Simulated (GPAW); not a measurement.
System: wurtzite CdTe, space group P6_3mc (No. 186), 4 atoms in the cell; a = 4.633 Å, c = 7.602 Å (hexagonal axes). Starting point: PBE, GPAW PAW data sets (gpaw-data 1.2.1), no spin polarisation, no spin-orbit coupling, 4×4×2 k mesh, 450 eV cutoff, Fermi-Dirac smearing of 0.001 eV (GPAW). Many-body step: G0W0 with response cutoff 100 eV, frequency model plasmon pole and response bands 320, extrapolated in the response cutoff.

In PBE the smallest gap over these k points is 0.68 eV, with direct gaps of 0.69 eV at Γ.

Question: What does G0W0 give?

Answer: Over the k points that were corrected, the smallest gap goes from 0.68 eV in PBE (direct at Γ) to 1.45 eV in G0W0 (direct at Γ), a change of +0.77 eV (+112 %). The quasiparticle weight (renormalisation factor) lies between 0.79 and 0.80 for the top filled and first empty levels.

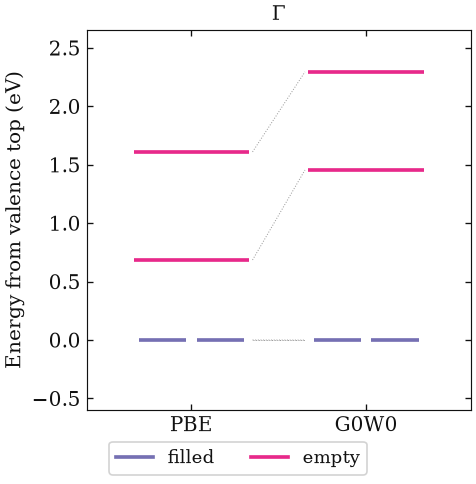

Levels at Γ in PBE and in G0W0, each set counted from its own valence top.

| k point | PBE direct gap (eV) | G0W0 direct gap (eV) |
| --- | --- | --- |
| Γ | 0.69 | 1.45 |

The k mesh is coarse. The quasiparticle gap is taken among the few k points that were corrected. The long-wavelength limit can be off by several per cent where d states take part. Spin-orbit coupling is left out, which matters for Te. The usual form of CdTe is zincblende. The mesh is finite, so these values aren't fully converged.

The GPAW run behind this (4 atoms in its input) needed 31 min of wall time on one thread of Intel Xeon at 2.5 GHz (Skylake/Cascade Lake). The host was shared with other jobs, which can slow a run.
